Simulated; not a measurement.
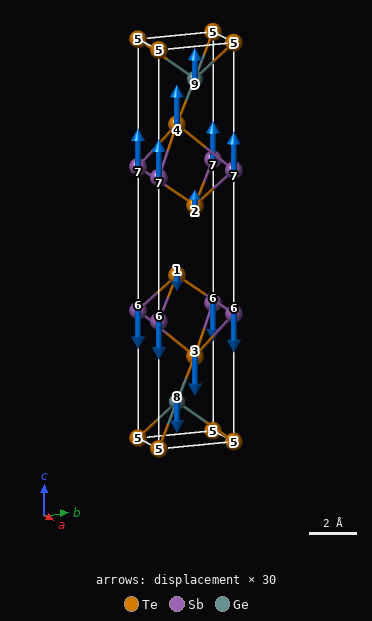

A relaxation of crystalline Ge2Sb2Te5 (set up in P-3m1). The starting structure is drawn; blue arrows show the displacements (the part carried along by the change of the cell is left out), magnified 30 times.

Style: ball-and-stick. Shown: the cell of the calculation, slightly off an axis.

The run lets cell and atoms move.

Method: Kohn-Sham DFT of a periodic cell, PBEsol, built-in PAW.

Input file:
```yaml
crystal:
  lattice:
    - [4.2940644248, 0.0, 0.0]
    - [-2.1470322124, 3.7187688774, 0.0]
    - [0.0, 0.0, 17.101346]
  atoms:
    - { symbol: Te, position: [0.6666666667, 0.3333333333, 0.419892] }
    - { symbol: Te, position: [0.3333333333, 0.6666666667, 0.580108] }
    - { symbol: Te, position: [0.3333333333, 0.6666666667, 0.201542] }
    - { symbol: Te, position: [0.6666666667, 0.3333333333, 0.798458] }
    - { symbol: Te, position: [0.0, 0.0, 0.0] }
    - { symbol: Sb, position: [0.0, 0.0, 0.320068] }
    - { symbol: Sb, position: [0.0, 0.0, 0.679932] }
    - { symbol: Ge, position: [0.6666666667, 0.3333333333, 0.102895] }
    - { symbol: Ge, position: [0.3333333333, 0.6666666667, 0.897105] }
hamiltonian:
  xc: pbesol
  pseudopotentials: { kind: paw }
kpoints:
  mp_grid: { grid: [7, 7, 2] }
scf:
  occupations: { method: fermi_dirac, width: 0.05 }
output:
  forces: true
  stress: true
  eigenvalues: true
relax:
  f_tol: 0.01
  max_steps: 40
  cell: { stress_tol: 0.05 }
```

Launched with:
```bash
dft run input.yaml --threads 4 --pin off --max-ram 11264MiB --backend cpu --events-out ev --progress --plain --runs-dir out
```

**What happened in the run?**

The largest moves relative to the cell, 0.057 Å, are those of Te3 and Te4. Te4 goes along +c. By element the largest moves are Te 0.057 Å, Sb 0.055 Å, Ge 0.045 Å. Cell: a = b 4.294 → 4.225 Å (−1.6 %), c 17.101 → 16.879 Å (−1.3 %). Volume −4.4 %. Among the contacts that change: Te5–Ge8 3.040 → 2.969 Å, Te3–Ge8 2.999 → 2.947 Å, Te3–Sb6 3.202 → 3.156 Å, Te1–Sb6 3.010 → 2.984 Å. The space group stays P-3m1 (No. 164). After 3 accepted moves (4 points after the start) the energy has fallen by 11.3 meV per atom. Largest force component: 0.13 eV/Å at the start, 0.0021 eV/Å at the end. Pressure: −2.24 GPa at the start and −0.01 GPa at the end. At 1 point the geometry stayed and the basis and grid were re-selected for the new cell (energy shift of 0.2 meV per atom at most each time). Cost: 32 s on 4 threads of Arm Neoverse V2, with other jobs on the host, peak memory 1 GiB.

Limits of the set-up: without a dispersion correction the spacing of layers or molecules that only dispersion holds together is unreliable.
